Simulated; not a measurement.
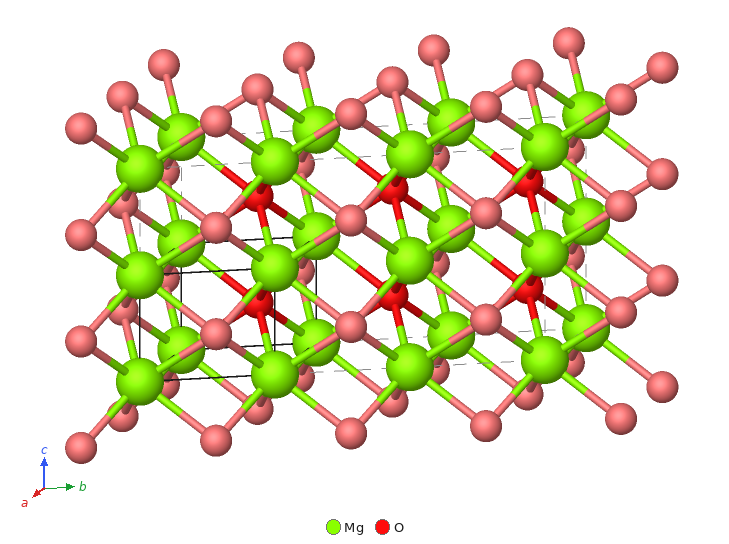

This ball-and-stick model is shown slightly off an axis. The conventional unit cell (solid box) is repeated to 1×3×2 cells. Neighbours across the faces are drawn wherever a bond reaches them, in fainter colours.

MgO, space group P-6m2 (No. 187), a = 3.38 Å, b = 3.38 Å, c = 2.68 Å, α = 90.00°, β = 90.00°, γ = 120.00°.

The numbers come from DFT r2SCAN, scalar-relativistic, plane waves, PAW, using plane-wave cutoff 500 eV, k-points on a 9×9×8 grid, Gaussian smearing of 0.05 eV, no spin polarisation.

Question: How large a gap does the method give, if there is one?

Answer: A semiconductor at this level, with a gap of 0.91 eV on the k-mesh (the true edges may lie between mesh points, so the gap can be somewhat smaller).

Question: What is the computed pressure?

Answer: The computed pressure is -22.9 GPa (stretched: it would shrink). The stress isn't hydrostatic: its largest component is 37.7 GPa in size.

The structure comes from a structure listed in the Materials Project. The cell was then strained or its atoms displaced on purpose. The program was used for an electronic-structure calculation on it.

At this level of theory the cell isn't at rest (stretched, at -23 GPa), so its distances can differ from those at equilibrium, the more so the softer the solid.

The r2SCAN single point behind this (2 atoms in its input) took 5.5 s (wall time) on one thread (processor not recorded). Command: `dft run input.yaml --threads 1 --pin off --max-ram 1228MiB --backend cpu --events-out ev --progress --plain --runs-dir out`. The program was a development build.
